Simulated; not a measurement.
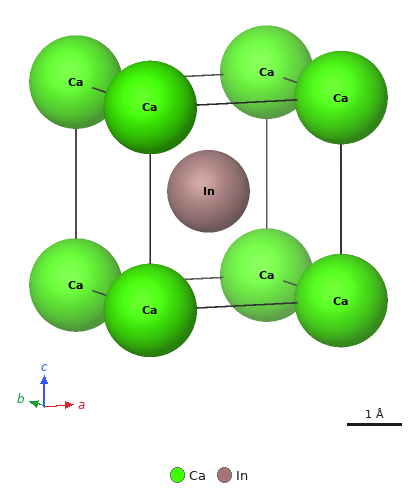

*The structure as given in the input (spheres-only view of the cell of the calculation, seen slightly off an axis).*

## Single-point calculation, with input and output: CaIn

- system: CaIn (Pm-3m, 2 atoms in the cell)
- method: DFT PBE+U, scalar-relativistic, plane waves, PAW, Ueff = 0.69 eV on In d, no spin polarisation

The structure derives from a Materials Project entry. It belongs to a series of runs on one base structure; here: input drawn at random.

Input file:
```yaml
crystal:
  lattice:
    - [3.84336532, 0.0, 0.0]
    - [0.0, 3.84336532, 0.0]
    - [0.0, 0.0, 3.84336532]
  atoms:
    - { symbol: Ca, position: [0.0, 0.0, 0.0] }
    - { symbol: In, position: [0.5, 0.5, 0.5] }
basis:
  ecutwfc: 420
kpoints:
  mp_grid: { grid: [4, 4, 4] }
hamiltonian:
  xc: pbe
  hubbard: { sites: [{ species: In, l: d, u_eff: 0.69 }] }
scf:
  occupations: { method: gaussian, width: 0.1 }
output:
  forces: true
  stress: true
  eigenvalues: true
```

Run on 1 thread of an x86-64 CPU, shared host.

Launched with:
```bash
dft run input.yaml --threads 1 --pin off --max-ram 1331MiB --backend cpu --events-out ev --progress --plain --runs-dir out
```

What the program printed:
```
Ca: projections on atomic orbitals take those of the free atom [Ne] 3s2 3p6 4s2, of charge +0.00 (hamiltonian.pseudopotentials.projection_atoms); the dataset's partial waves leave at most 2.9e-7 of an orbital's norm unspanned inside its sphere
In: projections on atomic orbitals take those of the free atom [Kr] 4d10 5s2 5p1, of charge +0.00 (hamiltonian.pseudopotentials.projection_atoms); the dataset's partial waves leave at most 3.8e-6 of an orbital's norm unspanned inside its sphere
Engine: dft, x86_64-unknown-linux-gnu
Pseudopotentials: kind: paw
Pseudopotential: Ca, paw, valence charge 10, recommended cutoff 420 eV (normal), Ca.paw
Pseudopotential: In, paw, valence charge 13, recommended cutoff 420 eV (normal), In.paw
Functional definition: PBE
  parameter kappa = 0.804
  parameter beta = 0.06672455060314922
  exchange = pbe_x(kappa = kappa, mu = beta*pi^2/3)
  correlation = pbe_c(beta = beta)
Crystal: 2 atoms, lattice volume = 56.772 Å³
Basis set: ecut = 420 eV, 1141 PW (Γ), exchange–correlation on 54×54×54 points (8 copies of the dense FFT grid, shifted against one another)
Bands: 16, of which v1, the nominal top of the filled ones, is band 12 counted from 1 (11 counted from 0)
Symmetry: 48 space group operations
Space group: Pm-3m (ITA 221), of the structure as read, at distance tolerance 3.8e-5 Å
k-points: 10 of 64
Non-local potential: Ca, projectors of the file, l = 0: 3, l = 1: 2, l = 2: 2
Non-local potential: In, projectors of the file, l = 0: 2, l = 1: 2, l = 2: 2, l = 3: 2
PAW form: soft (Blöchl's): semilocal exchange-correlation on the pseudo side does not see the compensation charge
PAW one-centre angular grid: Ca, 110 points (default); XC on 64 Gauss nodes
PAW one-centre angular grid: In, 590 points (default); XC on 64 Gauss nodes
Initial density: superposition of atomic densities (chi_scale 0.1, normalization cell, long waves kept (reshape's long-wave potential 0.00 eV rms))
Initial wavefunctions: pseudopotential atomic-orbital guess
Functional: x = pbe(κ = 0.804, μ = 0.2195149727645171), c = pbe(β = 0.06672455060314922)
SCF iter   1: F=—  HF=-7416.207778 eV  |F-HF|=—  |Δ(HF+E_count)|=         —  Δρ=4.14e-2  dr2=1.98e0  ethr=3.10e-3  ⟨swp⟩=6.1  Hψ=943  notcnv=0
preconditioner: auto → Kerker (q_TF=auto, 2.347 Å⁻¹)  [metal: Δε(μ)=0.096 eV  Ē_g=11.088 eV  σ=0.100 eV  W_gap=0.48  n_scr=18 (ndim 8)  ℏωp=19.1 eV  f_vac=0.000  D(μ)=3.72/eV (n_scr^D=32)]
SCF iter   2: F=—  HF=-7415.619604 eV  |F-HF|=—  |Δ(HF+E_count)|=   5.88e-1  Δρ=1.93e-2  dr2=4.64e-1  ethr=3.10e-3  ⟨swp⟩=2.8  Hψ=372  notcnv=0  defer=3
preconditioner: auto → Resta (q_TF=auto, 2.347 Å⁻¹)  ε∞=3.4  [insulator: Δε(μ)=0.135 eV  Ē_g=12.265 eV  σ=0.100 eV  W_gap=0.62  n_scr=18 (ndim 8)  ℏωp=19.1 eV  f_vac=0.000  D(μ)=2.95/eV (n_scr^D=26)  ε∞_Penn≈3.4]
SCF iter   3: F=—  HF=-7415.460012 eV  |F-HF|=—  |Δ(HF+E_count)|=   1.60e-1  Δρ=5.29e-3  dr2=2.33e-2  ethr=2.02e-3  ⟨swp⟩=3.5  Hψ=303  notcnv=0  defer=3
SCF iter   4: F=—  HF=-7415.451496 eV  |F-HF|=—  |Δ(HF+E_count)|=   8.52e-3  Δρ=4.81e-4  dr2=1.08e-4  ethr=1.01e-4  ⟨swp⟩=2.1  Hψ=237  notcnv=0  defer=3
SCF iter   5: F=—  HF=-7415.451547 eV  |F-HF|=—  |Δ(HF+E_count)|=   5.15e-5  Δρ=1.31e-4  dr2=8.69e-6  ethr=4.71e-7  ⟨swp⟩=2.0  Hψ=273  notcnv=0  defer=3
SCF iter   6: F=—  HF=-7415.451552 eV  |F-HF|=—  |Δ(HF+E_count)|=   4.86e-6  Δρ=1.64e-5  dr2=1.32e-7  ethr=3.78e-8  ⟨swp⟩=2.0  Hψ=183  notcnv=0  defer=3
SCF iter   7: F=-7415.451552 eV  HF=-7415.451552 eV  |F-HF|=1.56e-9  |Δ(HF+E_count)|=   9.08e-9  Δρ=3.77e-6  dr2=5.12e-9  ethr=4.35e-10  ⟨swp⟩=7.3  Hψ=769  notcnv=0
SCF 1 converged in 7 iterations: F = -7415.451552 eV  dr2 = 5.12e-9
  greatest PAW one-centre occupation: 0.995 electrons in one spin orbital (limit 2), on the Ca atom at site 0 (counted from 0), in its partial waves of l = 0
```

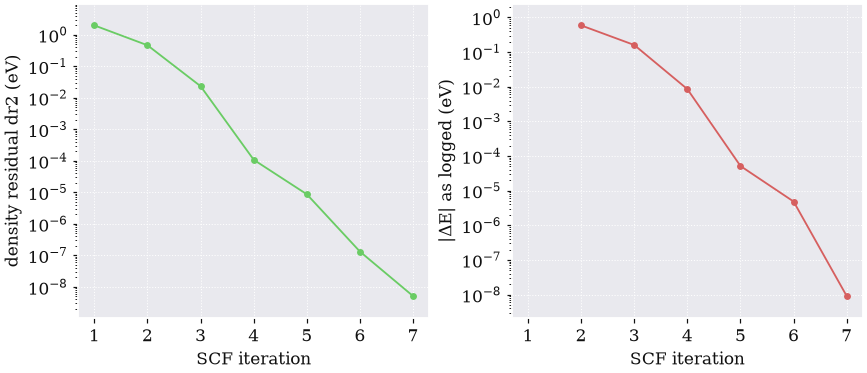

*Convergence of the self-consistent field: density residual dr2 and size of the energy change against the SCF iteration.*

The residual falls at every step.

```
SCF converged after 7 iterations
Free energy (F): -7415.451552 eV
Harris-Foulkes:  -7415.451552 eV  (|F-HF|=1.56e-9)
Internal energy: -7415.438730 eV  (E = F + TS)
E sigma→0 (E₀):  -7415.445141 eV
Entropy (-TS):   -0.012822 eV (-6.411 meV/atom)
Fermi energy:    8.403683 eV
--- Per-component energies (eV) ---
  E_band       = -179.918920
  E_kinetic    = 520.612340
  E_local      = -1870.839582  (includes V_loc(G=0)·N_el)
  E_nonlocal   = 429.274044
  E_hartree    = 690.242454
  E_xc         = -353.177640
  E_vxc        = -271.221620  (∫ρ·V_xc dr)
  E_hubbard    = 0.002606  (on-site DFT+U / exact-exchange correction)
  E_vhub       = -3.442178  (the Hubbard potential's part of the band-sum identity)
  E_paw        = -5011.187469  (= ΣΔE_a)
  E_vpaw       = -364.788157  (= ΣTr[D̂ρ^β])
  E_aug_tail   = 0.000019  (compensation charges beyond the density's cutoff)
  E_ewald      = -1820.365503
  E_smearing   = -0.012822  (= −TS)
  E_closure    = 0.000000  (closes the sum)
  Σ components = -7415.451552   (vs F -7415.451552, Δ=0.00e0)
--- Forces (eV/Å), atoms counted from 1 ---
  atom   1  Ca    -0.00000000     0.00000000     0.00000000
  atom   2  In     0.00000000    -0.00000000    -0.00000000
  max |Σ_I F_I| component: 3.50e-29 eV/Å
--- Stress (GPa, compression-positive) ---
        0.898027       0.000000       0.000000
       -0.000000       0.898027       0.000000
        0.000000       0.000000       0.898027
  P = ⅓ Tr σ = 0.8980 GPa (8.980 kbar)
--- Band table (eV; the first three rows and the last of 10) ---
  k-point 0: bands = ["-32.6684", "-13.6584", "-13.6584", "-13.6584", "-6.1490", "-6.1490", "-6.0750", "-6.0750", "-6.0750", "1.1633", "9.7931", "9.7931", "11.5434", "11.5434", "11.5434", "12.7521"]
  k-point 1: bands = ["-32.6652", "-13.7114", "-13.6548", "-13.6548", "-6.1448", "-6.0979", "-6.0867", "-6.0867", "-6.0728", "1.8160", "7.5523", "10.0249", "10.7821", "10.7821", "11.9889", "12.7758"]
  k-point 2: bands = ["-32.6620", "-13.7636", "-13.6513", "-13.6513", "-6.1405", "-6.0983", "-6.0983", "-6.0705", "-6.0472", "3.0310", "5.2525", "10.3057", "10.3508", "10.3508", "12.8000", "13.4335"]
  k-point 9: bands = ["-32.6498", "-13.7375", "-13.7375", "-13.7375", "-6.1284", "-6.1284", "-6.1284", "-5.9875", "-5.9875", "6.0832", "7.2253", "7.2253", "7.2253", "12.0353", "12.0353", "12.0353"]
Occupation matrices written to [file]
```

Key numbers:

| quantity | value |
| --- | --- |
| outcome | converged |
| space group (tolerance 0.01 Å) | Pm-3m (221) |
| electrons treated | 23 |
| free energy | −7415.4516 eV |
| Fermi energy | 8.404 eV |
| gap on the k-point mesh | none (metallic) |
| pressure | 0.90 GPa |
| largest force (length of the vector) | under 0.001 eV/Å |
| wall time | 3.1 s |
| peak memory | 0.3 GiB |

The electronic state found may not be the lowest one.
